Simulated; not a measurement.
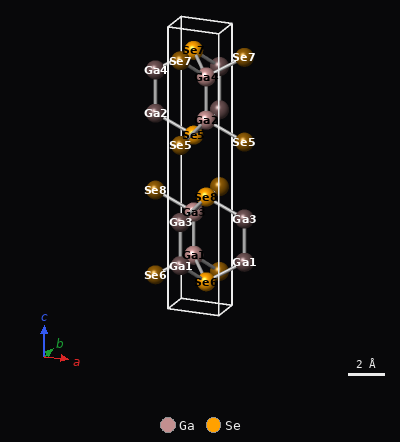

The structure of run 1 (ball-and-stick view of the cell of the calculation, seen slightly off an axis; neighbours outside the cell are drawn fainter; atoms are numbered from 1 in the order of the input). An atom can appear more than once, as a periodic image. Near neighbours in the periodic cell (some may lie outside the picture): Ga has 1 Ga at 2.44 Å and 3 Se at 2.48 Å; Se has 3 Ga at 2.48 Å.

## Two runs on GaSe

System: GaSe (8 atoms in the cell).
Method of run 1: DFT PBE+D3(BJ), scalar-relativistic, plane waves, PAW, no spin polarisation.

The structure derives from an entry of the Crystallography Open Database. Text and figures count atoms from 1; the logs count them from 0 in places.

## Input file, run 1
```yaml
crystal:
  lattice:
    - [3.7726577419, 0.0, 0.0]
    - [-1.886328871, 3.2672174443, 0.0]
    - [0.0, 0.0, 15.9353559923]
  atoms:
    - { symbol: Ga, position: [0.3333333333, 0.6666666667, 0.1733701501] }
    - { symbol: Ga, position: [0.6666666667, 0.3333333333, 0.6733701501] }
    - { symbol: Ga, position: [0.3333333333, 0.6666666667, 0.3266298499] }
    - { symbol: Ga, position: [0.6666666667, 0.3333333333, 0.8266298499] }
    - { symbol: Se, position: [0.3333333333, 0.6666666667, 0.5995879955] }
    - { symbol: Se, position: [0.6666666667, 0.3333333333, 0.0995879955] }
    - { symbol: Se, position: [0.3333333333, 0.6666666667, 0.9004120045] }
    - { symbol: Se, position: [0.6666666667, 0.3333333333, 0.4004120045] }
basis:
  ecutwfc: 420
kpoints:
  mp_grid: { grid: [12, 12, 2] }
hamiltonian:
  xc: pbe
  dispersion: d3bj
scf:
  occupations: { method: gaussian, width: 0.02 }
output:
  forces: true
  stress: true
  eigenvalues: true
  write_density: true
  write_potential: true
  elf: true
  volumetric_format: npy
relax:
  adjacent_minimum: "off"
  f_tol: 0.005
  max_steps: 80
  cell: { stress_tol: 0.05 }
```

Command:
```bash
dft run input.yaml --threads 4 --pin off --max-ram 10240MiB --backend cpu --events-out ev --progress --plain --runs-dir out
```

Hardware: 4 threads of AMD EPYC (Zen 3), 189 GiB of memory available, shared host.

## Output, shortened to warnings, some set-up lines, iterations and results (run 1)
```
Basis set: ecut = 420 eV, 3869 PW (Γ), exchange–correlation on 54×54×216 points (8 copies of the dense FFT grid, shifted against one another)
Symmetry: 24 space group operations
k-points: 38 of 288
Initial density: superposition of atomic densities (neutral atoms: chi_scale 0, normalization atom), corrected by the library's trained network
[...]
SCF iter   1: F=—  HF=-37015.352652 eV  |F-HF|=—  |Δ(HF+E_count)|=         —  Δρ=1.48e-3  dr2=2.93e-3  ethr=1.77e-3  ⟨swp⟩=6.1  Hψ=9220  notcnv=0  defer=3
SCF iter   2: F=—  HF=-37015.349820 eV  |F-HF|=—  |Δ(HF+E_count)|=   2.83e-3  Δρ=8.58e-4  dr2=9.41e-4  ethr=2.53e-6  ⟨swp⟩=2.0  Hψ=5318  notcnv=0  defer=199
SCF iter   3: F=—  HF=-37015.349797 eV  |F-HF|=—  |Δ(HF+E_count)|=   2.36e-5  Δρ=3.94e-4  dr2=2.18e-4  ethr=8.12e-7  ⟨swp⟩=2.0  Hψ=3819  notcnv=0  defer=199
SCF iter   4: F=—  HF=-37015.349935 eV  |F-HF|=—  |Δ(HF+E_count)|=   1.39e-4  Δρ=1.22e-4  dr2=1.65e-5  ethr=1.88e-7  ⟨swp⟩=2.0  Hψ=3059  notcnv=0  defer=199
SCF iter   5: F=—  HF=-37015.349994 eV  |F-HF|=—  |Δ(HF+E_count)|=   5.89e-5  Δρ=3.15e-5  dr2=2.89e-6  ethr=1.42e-8  ⟨swp⟩=2.0  Hψ=4579  notcnv=0  defer=199
[... 24 lines ...]
SCF iter   4: F=—  HF=-37015.350145 eV  |F-HF|=—  |Δ(HF+E_count)|=   1.32e-7  Δρ=4.14e-7  dr2=4.49e-10  ethr=1.00e-12  ⟨swp⟩=7.0  Hψ=14481  notcnv=0
SCF iter   5: F=—  HF=-37015.350145 eV  |F-HF|=—  |Δ(HF+E_count)|=   2.89e-9  Δρ=1.84e-7  dr2=1.52e-10  ethr=1.00e-12  ⟨swp⟩=2.1  Hψ=3315  notcnv=0
SCF iter   6: F=-37015.350145 eV  HF=-37015.350145 eV  |F-HF|=6.55e-11  |Δ(HF+E_count)|=  3.93e-10  Δρ=8.85e-8  dr2=3.04e-11  ethr=1.00e-12  ⟨swp⟩=5.4  Hψ=11589  notcnv=0
SCF 4 converged in 6 iterations: F = -37015.350145 eV  dr2 = 3.04e-11
relax step   4: F+E_penalty+E_count = -37015.35014547 eV  Δ(F+E_penalty+E_count) = -9.825e-6 eV  max|allowed force component| = 1.784e-3 eV/Å  Δτ_max = 0.0000 Å  P = +0.002 …
basis re-selected at this cell: Δ(F+E_penalty+E_count) = -9.825e-6 eV, ΔP = -0.000 GPa vs the last step (what re-selecting the basis moved, of the pressure what is left beyond the Pulay correction that the steps carried, after the strain that the cell walked since its last selection, with what the …
SCF converged after 6 iterations
Free energy (F): -37015.350145 eV
Harris-Foulkes:  -37015.350145 eV  (|F-HF|=6.55e-11)
Internal energy: -37015.350145 eV  (E = F + TS)
E sigma→0 (E₀):  -37015.350145 eV
Fermi energy:    7.787539 eV
--- Per-component energies (eV) ---
  E_band       = -1864.412727
  E_kinetic    = 935.801564
  E_local      = -18789.821403  (includes V_loc(G=0)·N_el)
  E_nonlocal   = -684.618245
  E_hartree    = 9032.775770
  E_xc         = -692.818934
  E_vxc        = -623.943515  (∫ρ·V_xc dr)
  E_paw        = -15599.516066  (= ΣΔE_a)
  E_vpaw       = -767.380348  (= ΣTr[D̂ρ^β])
  E_aug_tail   = -0.002782  (compensation charges beyond the density's cutoff)
  E_ewald      = -11214.826372
  E_disp       = -2.323678  (pairwise vdW)
  E_smearing   = -0.000000  (= −TS)
  E_closure    = -0.000000  (closes the sum)
  Σ components = -37015.350145   (vs F -37015.350145, Δ=0.00e0)
--- Forces (eV/Å), atoms counted from 1 ---
  atom   1  Ga     0.00000000    -0.00000000    -0.00178404
  atom   2  Ga     0.00000000     0.00000000    -0.00178404
  atom   3  Ga    -0.00000000    -0.00000000     0.00178404
  atom   4  Ga     0.00000000     0.00000000     0.00178404
  atom   5  Se     0.00000000    -0.00000000    -0.00149000
  atom   6  Se     0.00000000     0.00000000    -0.00149000
  atom   7  Se    -0.00000000    -0.00000000     0.00149000
  atom   8  Se     0.00000000     0.00000000     0.00149000
  max |Σ_I F_I| component: 2.78e-17 eV/Å
--- Stress (GPa, compression-positive) ---
        0.001985       0.000000       0.000000
        0.000000       0.001985       0.000000
        0.000000       0.000000       0.002975
  P = ⅓ Tr σ = 0.0023 GPa (0.023 kbar)
--- Relaxed structure (3 steps of the walk, 3 accepted, 1 SCFs on fresh bases) ---
  F+E_penalty+E_count = -37015.35014547 eV   max|allowed force component| = 1.784e-3 eV/Å   (the final SCF, on the basis selected at the relaxed cell)
  cell:  # Å, volume = 196.4558 Å³
    - [3.769320379502742, 2.8842010323975482e-11, -3.3071556692901976e-34]
[...]
```

The input of run 2 differs as follows (lines with − go, lines with + come):
```diff
-  mp_grid: { grid: [12, 12, 2] }
+  mp_grid: { grid: [12, 12, 2], shift: [0.5, 0.5, 0.5] }
-  write_density: true
-  write_potential: true
-  elf: true
-  volumetric_format: npy
```

Predict how the results change.

The free energy of run 2 is 0.12 meV per atom lower, which measures how much it depends on this numerical setting. The gap on the mesh goes from 0.87 to 1.43 eV. The number of SCF iterations is the same. The irreducible k-points go from 38 to 42.

## Output, shortened to warnings, some set-up lines, iterations and results (run 2)
```
Warning: crystal.symmetry: narrowed to the stabiliser of the k-point mesh — unitary ops 24 → 8; excluded 16 operations that carry a point of the 12×12×2 mesh (shift [0.5, 0.5, 0.5]) off the mesh (the run samples exactly the mesh kpoints.mp_grid names, as under crystal.symmetry.detect: false, and its converged state has the mesh's symmetry, not the crystal's; ε∞, the Born charges and the force …
Basis set: ecut = 420 eV, 3869 PW (Γ), exchange–correlation on 54×54×216 points (8 copies of the dense FFT grid, shifted against one another)
Symmetry: 8 space group operations
k-points: 42 of 288
Initial density: superposition of atomic densities (neutral atoms: chi_scale 0, normalization atom), corrected by the library's trained network
[...]
SCF iter   1: F=—  HF=-37015.353553 eV  |F-HF|=—  |Δ(HF+E_count)|=         —  Δρ=1.48e-3  dr2=2.95e-3  ethr=1.77e-3  ⟨swp⟩=6.0  Hψ=10126  notcnv=0  defer=1
SCF iter   2: F=—  HF=-37015.350802 eV  |F-HF|=—  |Δ(HF+E_count)|=   2.75e-3  Δρ=8.58e-4  dr2=9.41e-4  ethr=2.54e-6  ⟨swp⟩=2.0  Hψ=5888  notcnv=0  defer=245
SCF iter   3: F=—  HF=-37015.350777 eV  |F-HF|=—  |Δ(HF+E_count)|=   2.47e-5  Δρ=3.93e-4  dr2=2.19e-4  ethr=8.12e-7  ⟨swp⟩=2.0  Hψ=4216  notcnv=0  defer=245
SCF iter   4: F=—  HF=-37015.350913 eV  |F-HF|=—  |Δ(HF+E_count)|=   1.36e-4  Δρ=1.22e-4  dr2=1.65e-5  ethr=1.89e-7  ⟨swp⟩=2.0  Hψ=3376  notcnv=0  defer=245
SCF iter   5: F=—  HF=-37015.350974 eV  |F-HF|=—  |Δ(HF+E_count)|=   6.06e-5  Δρ=3.22e-5  dr2=2.96e-6  ethr=1.43e-8  ⟨swp⟩=2.0  Hψ=5056  notcnv=0  defer=245
[... 24 lines ...]
SCF iter   4: F=—  HF=-37015.351089 eV  |F-HF|=—  |Δ(HF+E_count)|=   1.76e-7  Δρ=4.26e-7  dr2=5.39e-10  ethr=1.00e-12  ⟨swp⟩=5.4  Hψ=13072  notcnv=0
SCF iter   5: F=—  HF=-37015.351089 eV  |F-HF|=—  |Δ(HF+E_count)|=   3.25e-9  Δρ=1.89e-7  dr2=1.79e-10  ethr=1.00e-12  ⟨swp⟩=2.0  Hψ=3421  notcnv=0
SCF iter   6: F=-37015.351089 eV  HF=-37015.351089 eV  |F-HF|=7.28e-11  |Δ(HF+E_count)|=  2.91e-10  Δρ=9.98e-8  dr2=3.13e-11  ethr=1.00e-12  ⟨swp⟩=4.0  Hψ=9438  notcnv=0
SCF 4 converged in 6 iterations: F = -37015.351089 eV  dr2 = 3.13e-11
relax step   4: F+E_penalty+E_count = -37015.35108867 eV  Δ(F+E_penalty+E_count) = +9.926e-6 eV  max|allowed force component| = 2.136e-3 eV/Å  Δτ_max = 0.0000 Å  P = +0.003 …
basis re-selected at this cell: Δ(F+E_penalty+E_count) = +9.926e-6 eV, ΔP = +0.000 GPa vs the last step (what re-selecting the basis moved, of the pressure what is left beyond the Pulay correction that the steps carried, after the strain that the cell walked since its last selection, with what the …
SCF converged after 6 iterations
Free energy (F): -37015.351089 eV
Harris-Foulkes:  -37015.351089 eV  (|F-HF|=7.28e-11)
Internal energy: -37015.351089 eV  (E = F + TS)
E sigma→0 (E₀):  -37015.351089 eV
Fermi energy:    7.803939 eV
--- Per-component energies (eV) ---
  E_band       = -1863.959880
  E_kinetic    = 935.792839
  E_local      = -18783.025154  (includes V_loc(G=0)·N_el)
  E_nonlocal   = -684.625770
  E_hartree    = 9029.601964
  E_xc         = -692.821087
  E_vxc        = -623.945420  (∫ρ·V_xc dr)
  E_paw        = -15599.502042  (= ΣΔE_a)
  E_vpaw       = -767.357680  (= ΣTr[D̂ρ^β])
  E_aug_tail   = -0.002784  (compensation charges beyond the density's cutoff)
  E_ewald      = -11218.444544
  E_disp       = -2.324510  (pairwise vdW)
  E_smearing   = -0.000000  (= −TS)
  E_closure    = 0.000000  (closes the sum)
  Σ components = -37015.351089   (vs F -37015.351089, Δ=0.00e0)
--- Forces (eV/Å), atoms counted from 1 ---
  atom   1  Ga     0.00000321    -0.00000185    -0.00213563
  atom   2  Ga    -0.00000321     0.00000185    -0.00213563
  atom   3  Ga     0.00000321    -0.00000185     0.00213563
  atom   4  Ga    -0.00000321     0.00000185     0.00213563
  atom   5  Se     0.00000253    -0.00000146    -0.00064668
  atom   6  Se    -0.00000253     0.00000146    -0.00064668
  atom   7  Se     0.00000253    -0.00000146     0.00064668
  atom   8  Se    -0.00000253     0.00000146     0.00064668
  max |Σ_I F_I| component: 5.20e-18 eV/Å
--- Stress (GPa, compression-positive) ---
        0.002785      -0.000017       0.000000
       -0.000017       0.002765      -0.000000
        0.000000      -0.000000       0.002747
  P = ⅓ Tr σ = 0.0028 GPa (0.028 kbar)
--- Relaxed structure (3 steps of the walk, 3 accepted, 1 SCFs on fresh bases) ---
  F+E_penalty+E_count = -37015.35108867 eV   max|allowed force component| = 2.136e-3 eV/Å   (the final SCF, on the basis selected at the relaxed cell)
  cell:  # Å, volume = 196.3940 Å³
    - [3.769565276117666, 2.017895946797369e-5, -5.234159759997015e-34]
[...]
```

## The two runs side by side

| quantity | run 1 | run 2 |
| --- | --- | --- |
| outcome | converged | converged |
| free energy per atom (eV) | −4626.9188 | −4626.9189 |
| gap on the mesh (eV) | 0.87 | 1.43 |
| pressure (GPa) | 0.00 | 0.00 |
| volume per atom (Å³) | 24.56 | 24.55 |
| largest force (eV/Å) | 0.002 | 0.002 |
| SCF iterations | 26 | 26 |
| irreducible k-points | 38 | 42 |
| wall time (shared host) | 62 s | 62 s |

For run 2: Warnings: the k-point mesh lowers the symmetry that the run can use.
